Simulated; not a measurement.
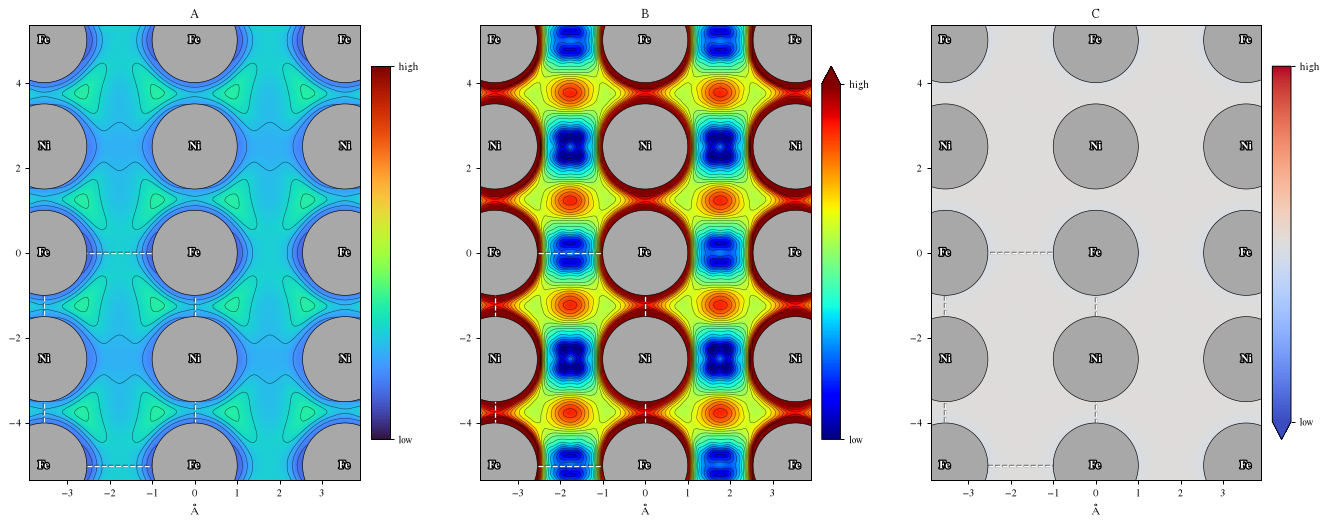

FeNi₃: 3 fields on the (101) plane of the conventional cell, with unlabelled colour scales. Grey discs cover the atomic cores.

Space group Pm-3m; a structure taken from a database or generated by program, which may or may not match a known phase; spin-polarised.

The calculation used DFT PBE, scalar-relativistic, plane waves, PAW.

```
CELL_PARAMETERS angstrom
3.54425 0.00000 0.00000
0.00000 3.54425 0.00000
0.00000 0.00000 3.54425
ATOMIC_POSITIONS crystal
Fe 0.00000 0.00000 0.00000
Ni 0.00000 0.50000 0.50000
Ni 0.50000 0.00000 0.50000
Ni 0.50000 0.50000 0.00000
```

### The panels show electron localisation function, spin density and valence pseudo-density in some order. Assign them.

Panel A: electron localisation function. Panel B: valence pseudo-density. Panel C: spin density (confined to the magnetic sites and close to zero elsewhere). From the grid: Fe–Ni (2.51 Å): ρ is about 0.32 e/Å³ halfway; the ELF is about 0.25 at the midpoint; no localised pair shows between them.

The run behind this (4 atoms in its input, 2 SCF iterations) took 70 s of wall time on one thread of Arm Neoverse V2, with a peak memory of 0.62 GiB. Command: `dft run input.yaml --threads 1 --pin off --max-ram 2560MiB --backend cpu --events-out ev --progress --plain --runs-dir out`. The host was shared, and the program was a development build.
